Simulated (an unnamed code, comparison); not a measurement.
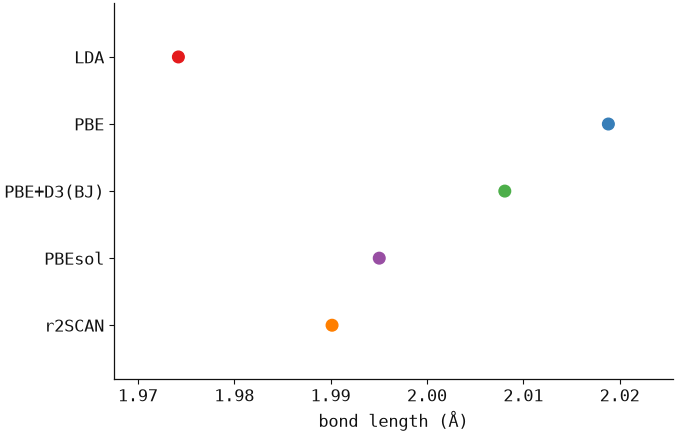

The plot gives the distance Ga–O of ZnGa₂O₄ (cubic spinel), space group Fd-3m (No. 227) by several levels of theory; the measured value is left out.

Calculation (unnamed code): density functional and related methods for the ideal system with static nuclei, beside a published experiment.

- measurement temperature: 300 K

The measurement: x-ray diffraction; solid-state synthesised powder.

Settings: LDA: 420 eV, k mesh 6×6×6, own relaxed cell; PBE: 420 eV, k mesh 6×6×6, own relaxed cell; PBE+D3(BJ): 420 eV, k mesh 6×6×6, own relaxed cell; PBEsol: 420 eV, k mesh 6×6×6, own relaxed cell; r2SCAN: 500 eV, k mesh 6×6×6, own relaxed cell.

Question: Where does the measured value lie?

Answer: The measured value is 2.004 Å. Nearest: PBE+D3(BJ). From nearest to farthest: PBE+D3(BJ) 2.008 (+0.2 %); PBEsol 1.995 (−0.4 %); r2SCAN 1.990 (−0.7 %); PBE 2.019 (+0.7 %); LDA 1.974 (−1.5 %) (values in Å). The measurement lies within the span of the levels.

Keep in mind: about the measurement: derived from refined a and u; cation inversion neglected; about the measurement and the calculation: same sixfold Ga–O distance; the measured one is derived from refined a and u; runs made as convergence tests (coarser mesh, lower cutoff, thinner slab) are left out here.

Notes kept with the whole set of runs made for this paper; some concern runs or levels that aren't shown here:
- The levels marked 'coarse k mesh' or 'cutoff lowered' are unconverged on purpose, to show what the saving costs.
- Finished on this crystal but giving none of the quantities compared: dielectric-dependent PBE0, Hartree-Fock.

Run times: 13 of the runs behind this (unnamed code; inputs of 14 atoms) took 1.7 to 30 s of wall time each (median 9.9 s), on 2 to 4 threads of Arm Neoverse V1 or Arm Neoverse V2. For example: PBEsol single point, 1.7 s on 4 threads; PBE cell relaxation (5 runs), 3.3 to 28 s each on 2 to 4 threads; PBE+D3(BJ) cell relaxation, 20 s on 4 threads; r2SCAN cell relaxation, 30 s on 4 threads. The times give a sense of scale, and aren't a controlled comparison. The hosts were shared, so the times are rough. The unnamed code was a development build.
